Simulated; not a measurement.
# HfRu (Pm-3m): further runs

The runs below take HfRu through single point, with PBE.

Program: an electronic-structure code. These are calculated values, not measurements. Logs are shortened: lines on timing, memory, paths and dates and some standing lists are left out, and cuts for length are marked.

## (1) Starting point

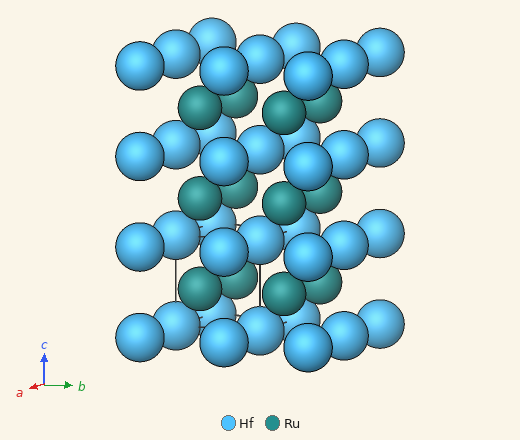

The structure, seen slightly off an axis (hafnium blue, ruthenium teal).

## (2) Single point, PBE, 15.88 Å³/atom (volume scaled by 0.94)

File input.yaml:

```yaml
crystal:
  lattice:
    - [3.1670018895, 0.0, 0.0]
    - [0.0, 3.1670018895, 0.0]
    - [0.0, 0.0, 3.1670018895]
  atoms:
    - { symbol: Hf, position: [0.0, 0.0, 0.0] }
    - { symbol: Ru, position: [0.5, 0.5, 0.5] }
kpoints:
  mp_grid: { grid: [8, 8, 8] }
scf:
  occupations: { method: fermi_dirac, width: 0.05 }
hamiltonian:
  xc: pbe
  pseudopotentials: { kind: all_electron, lapw: { basis_error: 0.0005 } }
output:
  forces: true
  stress: true
  eigenvalues: true
```

Potentials or basis: all-electron LAPW, scalar-relativistic.

Command:

```console
> dft run input.yaml --threads 1 --pin off --max-ram 3072MiB --backend cpu --events-out ev --progress --plain --runs-dir out
```

The log of the run:

```text
Warning: RAYON_NUM_THREADS=1 ignored (pool sized by the plan → 1); use --threads N
LAPW: plane waves up to 8.869 Å⁻¹, error target 5.0e-4 eV per atom; small_component_spin mean_spin; Ru in spheres of 1.329 Å, 32 of its electrons in bands, Dirac shells []; Hf in spheres of 1.414 Å, 42 of its electrons in bands, Dirac shells [] (how accurate: hamiltonian.pseudopotentials.lapw.basis_error, Limitations)
Engine: dft, aarch64-unknown-linux-gnu
Pseudopotentials: kind: all_electron
Pseudopotential: Hf, LAPW, valence charge 42, lapw/all_electron/scalar/gaussian/Hf, Koelling and Harmon's equation, gaussian nucleus
Pseudopotential: Ru, LAPW, valence charge 32, lapw/all_electron/scalar/gaussian/Ru, Koelling and Harmon's equation, gaussian nucleus
Functional definition: PBE
  parameter kappa = 0.804
  parameter beta = 0.06672455060314922
  exchange = pbe_x(kappa = kappa, mu = beta*pi^2/3)
  correlation = pbe_c(beta = beta)
Crystal: 2 atoms, lattice volume = 31.765 Å³
Basis set: ecut = 299.6827466342523 eV, 365 PW (Γ), exchange–correlation at level 2
Bands: 45, of which v1, the nominal top of the filled ones, is band 37 counted from 1 (36 counted from 0)
Symmetry: 48 space group operations
Space group: Pm-3m (ITA 221), of the structure as read, at distance tolerance 3.2e-5 Å
k-points: 35 of 512
Non-local potential: Hf, projectors of the file, none
Non-local potential: Ru, projectors of the file, none
Initial density: superposition of atomic densities (chi_scale 0.1, normalization cell, long waves kept (reshape's long-wave potential 0.00 eV rms))
Initial wavefunctions: plane waves of lowest kinetic energy (no species holds an atomic orbital)
Functional: x = pbe(κ = 0.804, μ = 0.2195149727645171), c = pbe(β = 0.06672455060314922)
iter 1 solved again at ethr=1.04e-3 eV; its pass at ethr=1.00e-1 eV (dr2=7.73e-1 eV) is discarded
SCF iter   1: F=—  HF=-533547.607124 eV  |F-HF|=—  |Δ(HF+E_count)|=         —  Δρ=5.07e-2  dr2=7.74e-1  ethr=1.04e-3  ⟨swp⟩=2.4  Hψ=9445  notcnv=0
preconditioner: auto → Resta (q_TF=auto, 3.141 Å⁻¹)  ε∞=5.5  [insulator: Δε(μ)=0.297 eV  Ē_g=17.627 eV  σ=0.050 eV  W_gap=0.65  n_scr=18 (ndim 8)  ℏωp=37.3 eV  f_vac=0.000  D(μ)=0.50/eV (n_scr^D=0)  ε∞_Penn≈5.5]
SCF iter   2: F=—  HF=-533547.873614 eV  |F-HF|=—  |Δ(HF+E_count)|=   2.66e-1  Δρ=6.65e-2  dr2=2.65e0  ethr=1.04e-3  ⟨swp⟩=2.6  Hψ=4787  notcnv=0
preconditioner: auto → Kerker (q_TF=auto, 3.141 Å⁻¹)  [metal: Δε(μ)=0.153 eV  Ē_g=17.799 eV  σ=0.050 eV  W_gap=0.49  n_scr=18 (ndim 8)  ℏωp=37.3 eV  f_vac=0.000  D(μ)=0.87/eV (n_scr^D=6)]
SCF iter   3: F=—  HF=-533546.891894 eV  |F-HF|=—  |Δ(HF+E_count)|=   9.82e-1  Δρ=2.18e-2  dr2=2.42e-1  ethr=1.04e-3  ⟨swp⟩=2.0  Hψ=4341  notcnv=0
SCF iter   4: F=—  HF=-533546.848556 eV  |F-HF|=—  |Δ(HF+E_count)|=   4.33e-2  Δρ=9.05e-3  dr2=4.76e-2  ethr=3.27e-4  ⟨swp⟩=2.0  Hψ=4558  notcnv=0
SCF iter   5: F=—  HF=-533546.823835 eV  |F-HF|=—  |Δ(HF+E_count)|=         —  Δρ=4.74e-3  dr2=7.54e-3  ethr=6.44e-5  ⟨swp⟩=2.0  Hψ=4625  notcnv=0
the basis was enlarged: its passes take 609.1 KiB over the memory plan, 1 of 1 planned eigensolver slots
SCF iter   6: F=—  HF=-533546.827384 eV  |F-HF|=—  |Δ(HF+E_count)|=   3.55e-3  Δρ=3.03e-3  dr2=2.69e-3  ethr=1.02e-5  ⟨swp⟩=2.0  Hψ=4630  notcnv=0
SCF iter   7: F=—  HF=-533546.825345 eV  |F-HF|=—  |Δ(HF+E_count)|=   2.04e-3  Δρ=2.33e-3  dr2=3.48e-3  ethr=3.63e-6  ⟨swp⟩=2.0  Hψ=4620  notcnv=0
iter 8 solved again at ethr=7.03e-8 eV; its pass at ethr=3.63e-6 eV (dr2=5.20e-5 eV) is discarded
SCF iter   8: F=—  HF=-533546.824589 eV  |F-HF|=—  |Δ(HF+E_count)|=   7.56e-4  Δρ=3.71e-4  dr2=5.20e-5  ethr=7.03e-8  ⟨swp⟩=2.0  Hψ=7684  notcnv=0
SCF iter   9: F=—  HF=-533546.824577 eV  |F-HF|=—  |Δ(HF+E_count)|=   1.18e-5  Δρ=1.74e-4  dr2=8.58e-6  ethr=7.02e-8  ⟨swp⟩=2.0  Hψ=4630  notcnv=0
SCF iter  10: F=—  HF=-533546.824579 eV  |F-HF|=—  |Δ(HF+E_count)|=   1.80e-6  Δρ=1.42e-4  dr2=1.27e-5  ethr=1.16e-8  ⟨swp⟩=2.0  Hψ=4630  notcnv=0
SCF iter  11: F=—  HF=-533546.824577 eV  |F-HF|=—  |Δ(HF+E_count)|=   1.91e-6  Δρ=6.64e-5  dr2=2.71e-6  ethr=1.16e-8  ⟨swp⟩=2.0  Hψ=4630  notcnv=0
SCF iter  12: F=-533546.824577 eV  HF=-533546.824577 eV  |F-HF|=1.08e-7  |Δ(HF+E_count)|=   5.81e-7  Δρ=1.16e-5  dr2=8.18e-8  ethr=3.67e-9  ⟨swp⟩=2.0  Hψ=4630  notcnv=0
SCF 1 converged in 12 iterations: F = -533546.824577 eV  dr2 = 8.18e-8
SCF converged after 12 iterations
Free energy (F): -533546.824577 eV
Harris-Foulkes:  -533546.824577 eV  (|F-HF|=1.08e-7)
Internal energy: -533546.815597 eV  (E = F + TS)
E sigma→0 (E₀):  -533546.820087 eV
Entropy (-TS):   -0.008979 eV (-4.490 meV/atom)
Fermi energy:    25.707804 eV
--- Per-component energies (eV) ---
  E_band       = -8621.265187
  E_kinetic    = 584702.649300
  E_xc         = -12060.178564
  E_electrostatic = -1106189.286333  (all electrons and nuclei)
  E_smearing   = -0.008979  (= −TS)
  E_closure    = 0.000000  (closes the sum)
  E_atoms      = -533528.864920  (free atoms, spherical and without spin; not in F)
  Σ components = -533546.824577   (vs F -533546.824577, Δ=0.00e0)
  Basis errors (estimates in eV, not in F): energy 1.3e-4 per atom: plane waves 1.1e-4 (5.4e-5 summed), levels above the bands 2.8e-92, relativity 4.4e-8, radial functions 2.3e-5, core shells 4.4e-8; eigenvalues (radial functions only) 1.8e-6; not estimated: angular momenta, meshes, grids; target (lapw.basis_error) 5.0e-4; muffin-tin radii Ru 1.329 Å, Hf 1.414 Å
--- Forces (eV/Å), atoms counted from 1 ---
  atom   1  Hf    -0.00000000     0.00000000     0.00000000
  atom   2  Ru     0.00000000     0.00000000     0.00000000
  max |Σ_I F_I| component: 6.02e-30 eV/Å
--- Stress (GPa, compression-positive) ---
       17.264854       0.000000       0.000000
        0.000000      17.264854       0.000000
        0.000000       0.000000      17.264854
  P = ⅓ Tr σ = 17.2649 GPa (172.649 kbar)
--- Band table (eV; the first three rows and the last of 35) ---
  k-point 0: bands = ["-417.7792", "-417.7792", "-417.7792", "-347.6945", "-347.6945", "-347.6945", "-243.8645", "-243.8645", "-243.8131", "-243.8131", "-243.8131", "-175.5667", "-175.5667", "-175.5552", "-175.5552", "-175.5552", "-47.0773", "-36.1819", "-17.0777", "-17.0777", "-17.0777", "-4.7151", "-4.7151", "-4.7151", "13.9051", "13.9051", "13.9051", "13.9225", "13.9225", "13.9225", "13.9326", "17.4879", "20.2328", "20.2328", "23.8256", "23.8256", "23.8256", "27.8174", "27.8174", "31.6749", "31.6749", "31.6749", "34.5366", "34.5366", "34.5366"]
  k-point 1: bands = ["-417.7792", "-417.7792", "-417.7792", "-347.6945", "-347.6945", "-347.6945", "-243.8645", "-243.8645", "-243.8131", "-243.8131", "-243.8131", "-175.5667", "-175.5667", "-175.5552", "-175.5552", "-175.5552", "-47.0761", "-36.1794", "-17.0921", "-17.0753", "-17.0753", "-4.7907", "-4.7139", "-4.7139", "13.8999", "13.9070", "13.9070", "13.9145", "13.9237", "13.9237", "13.9294", "17.8519", "20.4077", "20.5094", "23.7899", "23.7899", "23.9266", "27.3939", "27.9545", "30.3974", "30.3974", "31.4327", "33.5925", "36.1542", "36.1542"]
  k-point 2: bands = ["-417.7792", "-417.7792", "-417.7792", "-347.6945", "-347.6945", "-347.6945", "-243.8645", "-243.8645", "-243.8131", "-243.8131", "-243.8131", "-175.5667", "-175.5667", "-175.5552", "-175.5552", "-175.5552", "-47.0732", "-36.1733", "-17.1268", "-17.0695", "-17.0695", "-4.9692", "-4.7111", "-4.7111", "13.8877", "13.8966", "13.9079", "13.9079", "13.9218", "13.9305", "13.9305", "18.8512", "20.9080", "21.1804", "23.7292", "23.7292", "24.1921", "26.3468", "28.0908", "28.7203", "28.7203", "30.8441", "32.1009", "38.8270", "38.8270"]
  k-point 34: bands = ["-417.7792", "-417.7792", "-417.7792", "-347.6945", "-347.6945", "-347.6945", "-243.8645", "-243.8645", "-243.8131", "-243.8131", "-243.8131", "-175.5667", "-175.5667", "-175.5552", "-175.5552", "-175.5552", "-47.0547", "-36.1204", "-17.1618", "-17.1618", "-17.1618", "-5.1133", "-5.1133", "-5.1133", "13.9013", "13.9017", "13.9017", "13.9017", "13.9388", "13.9388", "13.9388", "22.4826", "22.4826", "22.4826", "23.6390", "23.6390", "23.6390", "25.7378", "25.7378", "32.3163", "32.3163", "33.0892", "35.2214", "36.0533", "36.0533"]
```

It took 40 s on 1 thread of Arm Neoverse N1, shared host; peak memory 0.39 GiB.

What came out:

- Free energy: -533546.8246 eV
- Pressure: 17.3 GPa
- Band gap on the k mesh: none (metal or under the smearing width)

## (3) Single point, PBE, 16.22 Å³/atom (volume scaled by 0.96)

Edit input.yaml of step 2 so:

```diff
@@ -2,5 +2,5 @@
   lattice:
-    - [3.1670018895, 0.0, 0.0]
-    - [0.0, 3.1670018895, 0.0]
-    - [0.0, 0.0, 3.1670018895]
+    - [3.1893054545, 0.0, 0.0]
+    - [0.0, 3.1893054545, 0.0]
+    - [0.0, 0.0, 3.1893054545]
   atoms:
```

Potentials or basis: all-electron LAPW, scalar-relativistic.

Command:

```console
> dft run input.yaml --threads 1 --pin off --max-ram 3072MiB --backend cpu --events-out ev --progress --plain --runs-dir out
```

It took 40 s on 1 thread of Arm Neoverse N1, shared host; peak memory 0.39 GiB.

Results (log left out):

| Quantity | Value |
| --- | --- |
| Free energy | -533546.8861 eV |
| Pressure | 12.0 GPa |
| Band gap on the k mesh | none (metal or under the smearing width) |

## (4) Single point, PBE, 16.56 Å³/atom (volume scaled by 0.98)

Edit input.yaml of step 3 so:

```diff
@@ -2,5 +2,5 @@
   lattice:
-    - [3.1893054545, 0.0, 0.0]
-    - [0.0, 3.1893054545, 0.0]
-    - [0.0, 0.0, 3.1893054545]
+    - [3.2113013596, 0.0, 0.0]
+    - [0.0, 3.2113013596, 0.0]
+    - [0.0, 0.0, 3.2113013596]
   atoms:
```

Command:

```console
> dft run input.yaml --threads 1 --pin off --max-ram 3072MiB --backend cpu --events-out ev --progress --plain --runs-dir out
```

It took 39 s on 1 thread of Arm Neoverse N1, shared host; peak memory 0.39 GiB.

The run converged. Its results:

```
Free energy            : -533546.9264 eV
Pressure               : 7.2 GPa
Band gap on the k mesh : none (metal or under the smearing width)
```

## (5) Single point, PBE, 16.90 Å³/atom

Edit input.yaml of step 4 so:

```diff
@@ -2,5 +2,5 @@
   lattice:
-    - [3.2113013596, 0.0, 0.0]
-    - [0.0, 3.2113013596, 0.0]
-    - [0.0, 0.0, 3.2113013596]
+    - [3.233, 0.0, 0.0]
+    - [0.0, 3.233, 0.0]
+    - [0.0, 0.0, 3.233]
   atoms:
```

Command:

```console
> dft run input.yaml --threads 1 --pin off --max-ram 3072MiB --backend cpu --events-out ev --progress --plain --runs-dir out
```

It took 36 s on 1 thread of Arm Neoverse N1, shared host; peak memory 0.38 GiB.

The run converged. Its results:

| Property | Result |
| --- | --- |
| Free energy | -533546.9473 eV |
| Pressure | 2.8 GPa |
| Band gap on the k mesh | none (metal or under the smearing width) |

## (6) Single point, PBE, 17.23 Å³/atom (volume scaled by 1.02)

Edit input.yaml of step 5 so:

```diff
@@ -2,5 +2,5 @@
   lattice:
-    - [3.233, 0.0, 0.0]
-    - [0.0, 3.233, 0.0]
-    - [0.0, 0.0, 3.233]
+    - [3.25441122, 0.0, 0.0]
+    - [0.0, 3.25441122, 0.0]
+    - [0.0, 0.0, 3.25441122]
   atoms:
```

Potentials or basis: all-electron LAPW, scalar-relativistic.

Command:

```console
> dft run input.yaml --threads 1 --pin off --max-ram 3072MiB --backend cpu --events-out ev --progress --plain --runs-dir out
```

Run time: 36 s. Hardware: 1 thread of Arm Neoverse N1, shared host; peak memory 0.38 GiB.

Results (log left out):

```yaml
Free_energy: -533546.9505 eV
Pressure: -1.2 GPa
Band_gap_on_the_k_mesh: none (metal or under the smearing width)
```

## (7) Single point, PBE, 17.57 Å³/atom (volume scaled by 1.04)

Edit input.yaml of step 6 so:

```diff
@@ -2,5 +2,5 @@
   lattice:
-    - [3.25441122, 0.0, 0.0]
-    - [0.0, 3.25441122, 0.0]
-    - [0.0, 0.0, 3.25441122]
+    - [3.2755443526, 0.0, 0.0]
+    - [0.0, 3.2755443526, 0.0]
+    - [0.0, 0.0, 3.2755443526]
   atoms:
```

Command:

```console
> dft run input.yaml --threads 1 --pin off --max-ram 3072MiB --backend cpu --events-out ev --progress --plain --runs-dir out
```

Wall time 36 s (1 thread of Arm Neoverse N1, shared host); peak memory 0.38 GiB.

The run converged. Its results:

| Property | Result |
| --- | --- |
| Free energy | -533546.9378 eV |
| Pressure | -4.8 GPa |
| Band gap on the k mesh | none (metal or under the smearing width) |

## (8) Single point, PBE, 17.91 Å³/atom (volume scaled by 1.06)

Edit input.yaml of step 7 so:

```diff
@@ -2,5 +2,5 @@
   lattice:
-    - [3.2755443526, 0.0, 0.0]
-    - [0.0, 3.2755443526, 0.0]
-    - [0.0, 0.0, 3.2755443526]
+    - [3.2964082549, 0.0, 0.0]
+    - [0.0, 3.2964082549, 0.0]
+    - [0.0, 0.0, 3.2964082549]
   atoms:
```

Command:

```console
> dft run input.yaml --threads 1 --pin off --max-ram 3072MiB --backend cpu --events-out ev --progress --plain --runs-dir out
```

Wall time 36 s (1 thread of Arm Neoverse N1, shared host); peak memory 0.38 GiB.

The run converged. Its results:

| Property | Result |
| --- | --- |
| Free energy | -533546.9109 eV |
| Pressure | -8.0 GPa |
| Band gap on the k mesh | none (metal or under the smearing width) |
